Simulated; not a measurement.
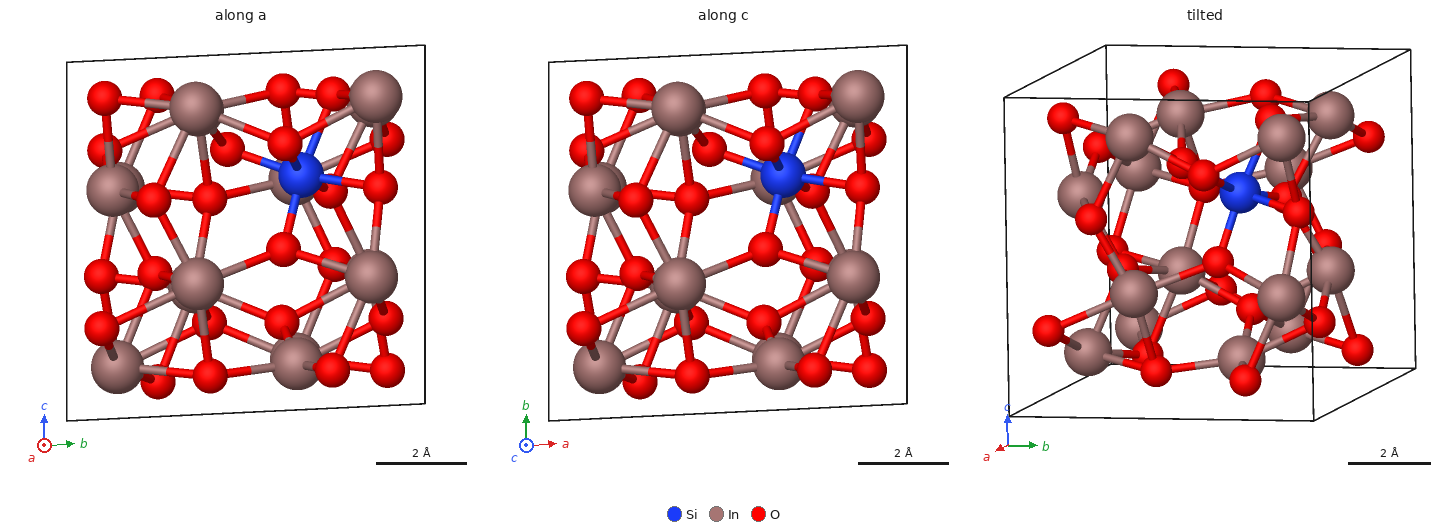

Ball-and-stick representation of a periodic structure, projected along the a axis, along the c axis and slightly off an axis. The frame is the simulation cell; atoms at its boundary are shown with their periodic copies.

Characterise what is shown.

The solid is In15SiO24. The lattice is rhombohedral (trigonal R) and the space group R3 (No. 146). The cell comprises 1 formula unit: 15 In, 1 Si, 24 O. By contacts within bonding range, the coordination numbers are In 5 to 6 (mean 5.8), Si 6 and O 3 to 4 (mean 3.9).

The initial geometry was a structure listed in the Materials Project, repeated into a supercell with a point defect put in. The atoms were relaxed in a fixed cell with the program, DFT PBEsol, scalar-relativistic, plane waves, PAW.

Cost: a run of the PBEsol relaxation behind this (40 atoms in its input) took 4 min on 8 threads of Arm Neoverse V1, with a peak memory of 2.3 GiB. The host was shared, so the time is rough. The program was a development build.
